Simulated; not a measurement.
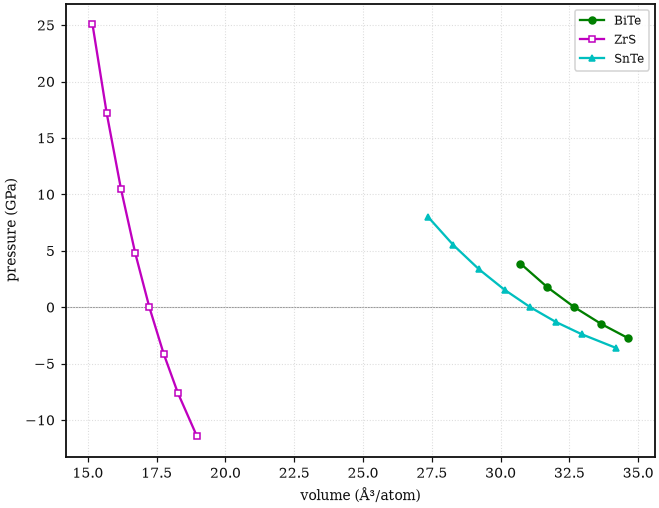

The figure shows the pressure against volume, with one curve for each compound, for BiTe, SnTe and ZrS (all in space group Fm-3m (No. 225)).

Method: third-order Birch-Murnaghan fit to density functional energies at scaled volumes of the given relaxed cell, shape and atoms relaxed at each volume (as far as symmetry leaves them free); energies count from the fitted minimum; plane waves with PAW datasets, Γ-centred k mesh. Level: PBEsol, no spin polarisation.

- wave cutoff: 420 eV
- occupations: Gaussian

Settings that differ: BiTe: k mesh 12×12×12, smearing width 0.1 eV; ZrS: k mesh 14×14×14, smearing width 0.1 eV; SnTe: k mesh 10×10×10, smearing width 0.01 eV.

Order the curves by fitted equilibrium volume, smallest first.

Answer. ZrS 17.23, SnTe 31.08, BiTe 32.67 Å³/atom.

Order the curves by fitted bulk modulus, smallest first.

Answer. SnTe 47, BiTe 54, ZrS 148 GPa.

Limits of the calculation: a crossing between the sampled k points may be missed (SnTe); the gap is small or closes, and spin-orbit coupling could change it (SnTe).

Wall times with 2 atoms in the input, where recorded: PBEsol single point (18 runs), 2.1 to 8.6 s each on one thread; PBEsol cell relaxation (3 runs), 8.6 to 20 s each on 1 to 2 threads. They ran on various Arm Neoverse and Intel Xeon processors. Each time covers all that its run computed. The hosts were shared with other jobs. The program was a development build.
